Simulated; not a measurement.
# Te$_{2}$W: what the fields show

```xyz
6
Lattice="3.5000 0.0000 0.0000 -1.7500 3.0311 0.0000 0.0000 0.0000 13.7442" Properties=species:S:1:pos:R:3 pbc="T T T"
Te    0.0000    2.0208    5.2616
Te    1.7500    1.0104    8.4827
Te    1.7500    1.0104   12.1337
Te    0.0000    2.0208    1.6105
W     0.0000    2.0208   10.3082
W     1.7500    1.0104    3.4361
```

Space group P6₃/mmc; a cell that goes back to a database of computed crystals (as listed there, or changed since), not necessarily the ambient phase.

All numbers below come from an electronic-structure code, DFT PBE+D3(BJ), scalar-relativistic, plane waves, PAW.

Core electrons are frozen (PAW), and the valence fields are smoothed inside the atomic spheres.

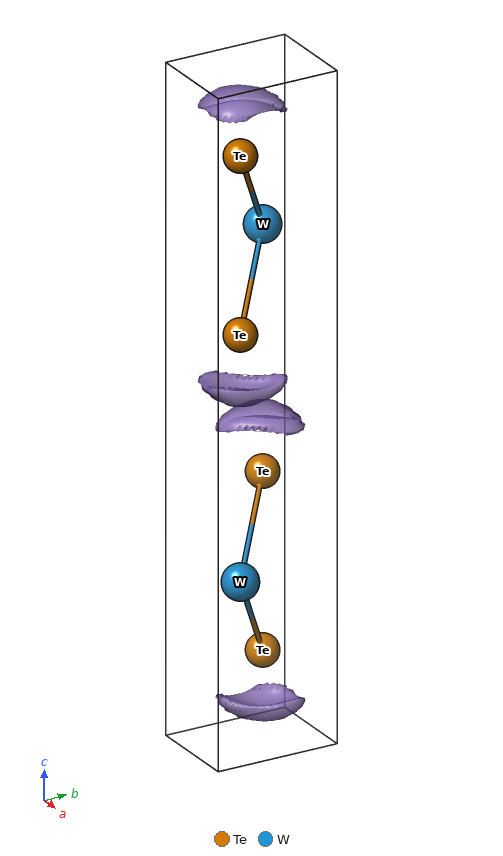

Figure 1. Isosurface of the electron localisation function at 0.7 (purple), seen slightly off an axis. Core shells and regions of very low density are left out. Sticks mark near contacts.

Identify the bonds, lone pairs and shells in this picture.

At this value the surface marks out four lobes on Te, pointing away from the bonds (lone pairs), counted in one cell of 6 atoms. Regions shared between cells count once. Along the contacts the grid gives the following. Te–W (2.72 Å): the ELF is about 0.60 at the midpoint.

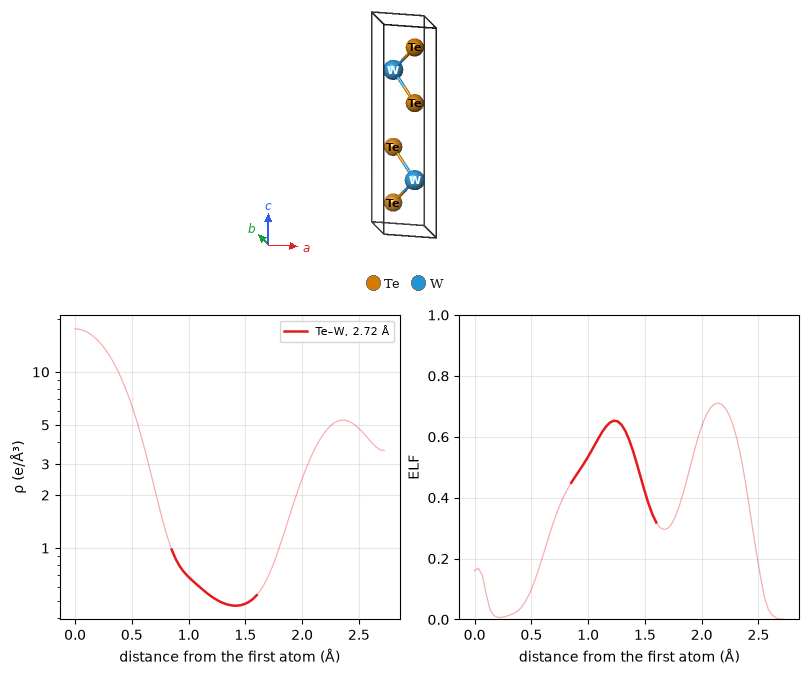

Figure 2. Valence electron density and electron localisation function along straight lines between neighbouring atoms. Thin, pale parts lie inside the atomic spheres. The structure is drawn too.

What can be read from the curves?

Te–W (2.72 Å): ρ is about 0.47 e/Å³ halfway; the ELF is about 0.60 at the midpoint.

Does the calculation make it a metal, or give it a gap?

It is gapped, with a Kohn–Sham gap of 0.77 eV at the computed k-points, an upper bound to the gap of this method.

Which way does charge flow, and how much by Bader's partition?

Electrons move from W towards Te. Bader charges: Te −0.32 and W +0.64 e.

Timing: the PBE+D3(BJ) single point behind this (6 atoms in its input) took 1.7 min on one thread of Arm Neoverse V2, with a peak memory of 0.82 GiB. The command was `dft run input.yaml --threads 1 --pin off --max-ram 2560MiB --backend cpu --events-out ev --progress --plain --runs-dir out`. The host was shared, so the time is rough. The program was a development build.
